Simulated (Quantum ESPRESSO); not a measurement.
**Energy of NaI along an even scaling of the cell**

System: NaI (Fm-3m, 2 atoms in the cell).
Method: Kohn-Sham DFT of a periodic cell, PBEsol, PseudoDojo 0.4.1 SR PBEsol standard, no spin polarisation (Quantum ESPRESSO 7.5).

The 7 runs differ only in the geometry, by an even scaling of the cell at fixed fractional positions. The structure derives from an entry of the Crystallography Open Database.

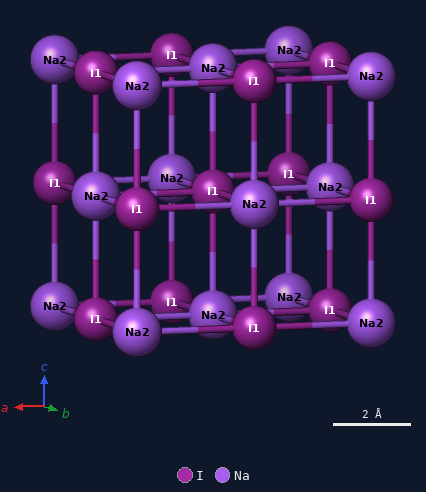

Figure 1. The structure of run 4 (ball-and-stick view of the cell 4 times as large as that of the calculation, set on its symmetry axes, seen at an oblique angle; atoms are numbered from 1 in the order of the input).

### Input of run 4
```
&CONTROL
  calculation = 'scf'
  prefix = 'pwscf'
  outdir = './tmp'
  pseudo_dir = './pseudo'
  tprnfor = .true.
  tstress = .true.
  disk_io = 'nowf'
/
&SYSTEM
  ibrav = 0
  nat = 2
  ntyp = 2
  ecutwfc = 88
  nbnd = 14
  occupations = 'smearing'
  smearing = 'fd'
  degauss = 0.00367493
/
&ELECTRONS
  conv_thr = 4d-10
  electron_maxstep = 120
  mixing_beta = 0.5
/
ATOMIC_SPECIES
I    126.9045 I.upf
Na    22.9898 Na.upf
CELL_PARAMETERS angstrom
   0.0000000000    3.2364000000    3.2364000000
   3.2364000000    0.0000000000    3.2364000000
   3.2364000000    3.2364000000    0.0000000000
ATOMIC_POSITIONS crystal
I      0.5000000000    0.5000000000    0.5000000000
Na     0.0000000000    0.0000000000    0.0000000000
K_POINTS automatic
7 7 7 0 0 0
```

Command:
```bash
OMP_NUM_THREADS=1 pw.x -in pw.in > pw.out
```

Run 5 differs from it as follows:
```diff
-   0.0000000000    3.2364000000    3.2364000000
-   3.2364000000    0.0000000000    3.2364000000
-   3.2364000000    3.2364000000    0.0000000000
+   0.0000000000    3.2578337372    3.2578337372
+   3.2578337372    0.0000000000    3.2578337372
+   3.2578337372    3.2578337372    0.0000000000
```

### Results, with one run withheld

| run | volume per atom (Å³) | free energy per atom, from the lowest run given (meV) | pressure (GPa) | gap on the mesh (eV) |
| --- | --- | --- | --- | --- |
| 1 | 31.865 | 1.44 | 0.54 | 3.67 |
| 2 | 32.543 | 0.00 | 0.14 | 3.61 |
| 3 | 33.221 | 0.15 | −0.21 | 3.56 |
| 4 | 33.899 | 1.69 | −0.52 | 3.51 |
| 5 | 34.577 | ? | ? | ? |
| 6 | 35.255 | 8.34 | −1.04 | 3.41 |
| 7 | 35.933 | 13.17 | −1.25 | 3.37 |

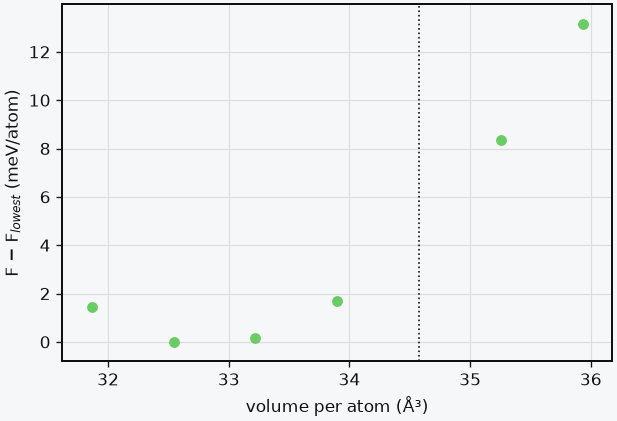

Figure 2. Free energy per atom of the runs given; the dotted line marks run 5.

What should run 5 give?

A cubic polynomial in V^(−2/3) (the Birch–Murnaghan form), fitted to the 6 runs given, misses them by under 0.01 meV per atom. With x = V^(−2/3) − 0.09578 Å⁻², it reads F = 1.2005 − 1469.2 x + 4.0502e+05 x² + 2.1735e+06 x³ (meV per atom). At run 5 it gives 4.47 meV per atom, and the run itself gives 4.47. The slope of the fit gives a pressure −dF/dV of −0.79 GPa there, and the run prints −0.80 GPa. The fit has its minimum at 32.812 Å³ per atom, where V d²F/dV² gives 17.2 GPa: the bulk modulus at this level, since symmetry fixes the shape and the positions. The gap on the mesh goes, without turning, from 3.67 eV in run 1 to 3.37 eV in run 7; run 5 has 3.46 eV. These are gaps of this functional on this mesh, which can miss the band edges; they aren't the measured gap.

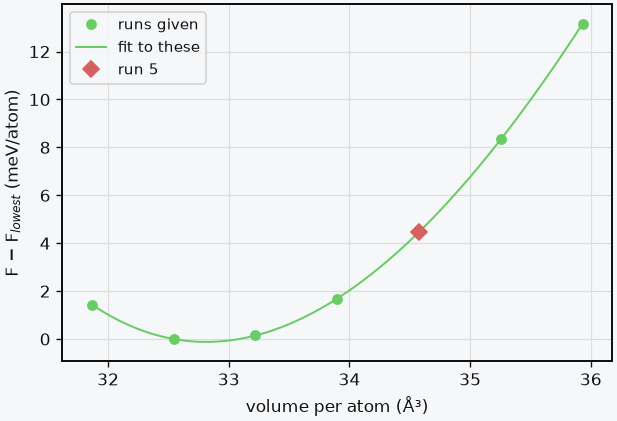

Figure 3. The fit and the withheld run.

### Some lines of the output (run 5)
```
[...]
     unit-cell volume          =     466.6737 (a.u.)^3
     number of k points=    20  Fermi-Dirac smearing, width (Ry)=  0.0037
     total energy              =    -117.34970545 Ry
     total energy              =    -117.35174232 Ry
     total energy              =    -117.35183977 Ry
     total energy              =    -117.35185296 Ry
     total energy              =    -117.35185357 Ry
     total energy              =    -117.35185363 Ry
     the Fermi energy is     2.5990 ev
!    total energy              =    -117.35185363 Ry
     The total energy is F=E-TS. E is the sum of the following terms:
     Computing stress (Cartesian axis) and pressure
          total   stress  (Ry/bohr**3)                   (kbar)     P=       -7.96
```

Cost: 7 timed runs behind this (PBEsol single point; inputs of 2 atoms) took 27 to 32 s of wall time each (median 31 s), on one thread of Arm Neoverse V2. The hosts were shared with other jobs.
